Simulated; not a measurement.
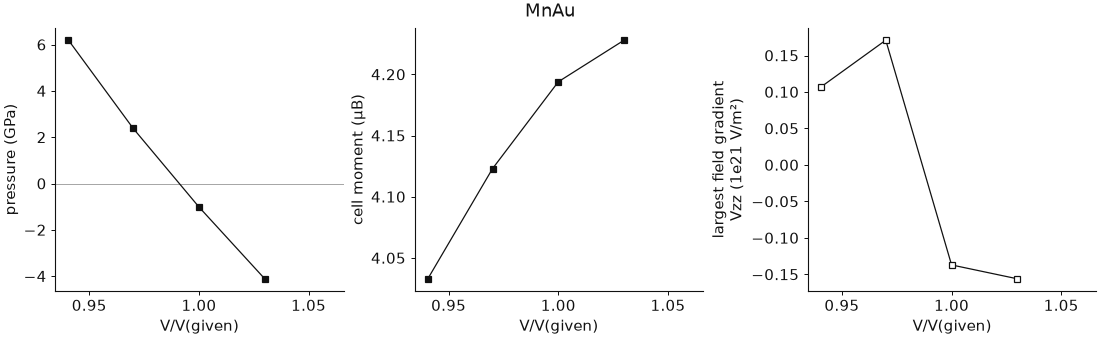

The figure shows the pressure, cell moment and largest field gradient Vzz against V/V(given) for MnAu, space group P4/mmm (No. 123).

Cell as given: a = 3.189 Å, b = 3.189 Å, c = 3.310 Å, α = 90.00°, β = 90.00°, γ = 90.00°; 2 atoms.

Calculation: periodic Kohn-Sham DFT of a crystal at fixed atoms, scaled to the stated factor times the given cell; pressure positive in compression. Level: PBE, collinear spin, no spin-orbit coupling. The state reached is ferromagnetic.

- method: frozen-core PAW
- relativity: scalar
- k mesh: 10×10×10
- occupations: Fermi–Dirac
- smearing width: 0.03 eV
- wave cutoff: 420 eV
- PAW set: soft_2

V(given) is 16.83 Å³/atom.

The point at V/V(given) 1.060 is left out of the plot. What does the calculation give there?

```csv
V/V(given),pressure (GPa),cell moment (μB),largest field gradient Vzz (1e21 V/m²)
1.060,-6.8,4.243,-0.114
```

Keep in mind: field gradient without spin-orbit coupling on heavy atoms; no gap: field gradients move with the k mesh; no spin-orbit coupling on heavy atoms; the atomic fractions, and in a volume scan the shape, are frozen while scaling, which makes layered, chain and framework solids too stiff.

Timing: 5 timed runs behind this (inputs of 2 atoms) took 15 to 28 s of wall time each (median 17 s), on one thread of Arm Neoverse V2. Launch command: `dft run input.yaml --threads 1 --pin off --max-ram 3072MiB --backend cpu --events-out ev --progress --plain --runs-dir out`. The hosts were shared with other jobs. The program was a development build.
